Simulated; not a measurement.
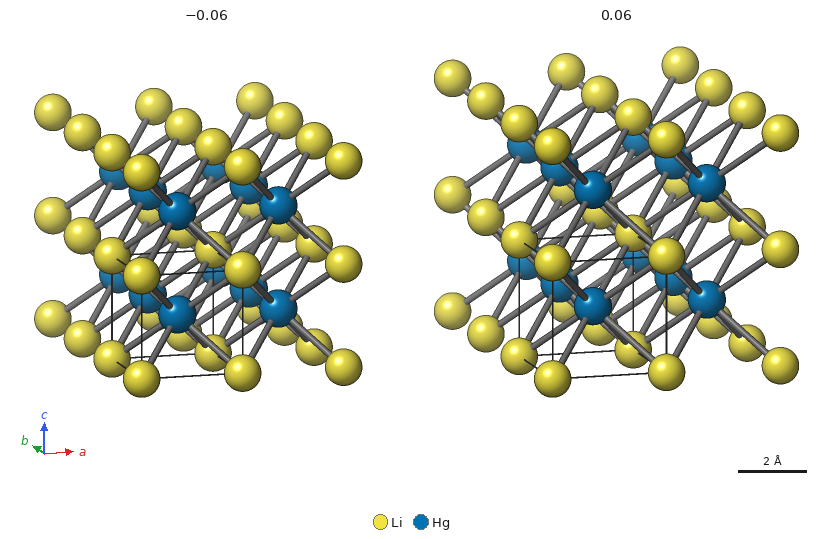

Solid LiHg (set up in Pm-3m), under equal strain along all axes (cell held, atoms fixed by symmetry), with energies (extrapolated to zero smearing) counted from the relaxed crystal, which is the row at zero. The picture shows the first and the last member. Style: ball-and-stick. Shown: the cell of the calculation, repeated 2 × 3 × 2 with one cell outlined, slightly off an axis.

Computed with an electronic-structure code: DFT r2SCAN, scalar-relativistic, plane waves, PAW. (plane-wave cutoff 500 eV; k-point mesh 12 × 12 × 12; occupations gaussian; smearing width 0.1 eV; no spin polarisation)

```csv
strain,energy (meV/atom),a (Å)
−0.06,86.74,3.097
−0.04,35.19,3.163
−0.02,8.02,3.229
0.0,0.00,3.295
0.02,?,?
0.04,24.50,3.427
0.06,51.07,3.493
```

Q: One row is withheld. What does the calculation give there?

A: A parabola through three neighbouring rows (0.0, 0.04, 0.06) gives, with Lagrange weights, (0.3333)(0.00) + (1.0000)(24.50) + (−0.3333)(51.07) = 7.48 meV/atom. The calculation gives 6.81 meV/atom (a = 3.361 Å). The estimate is 0.67 meV/atom too high. From the first member to the last: Hg–Li 2.682 → 3.025 Å.

The whole series:

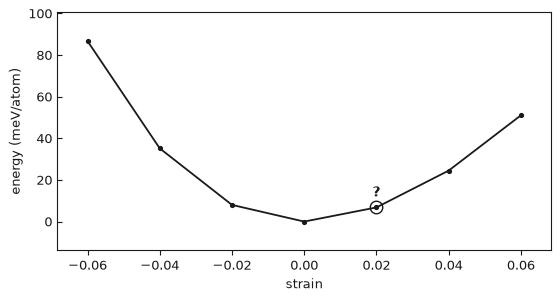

Time and hardware: 7 of the runs behind this (r2SCAN single point; inputs of 2 atoms) took 2.5 to 4.6 s of wall time each (median 3.4 s), on one thread (processor not recorded). The program was a development build.
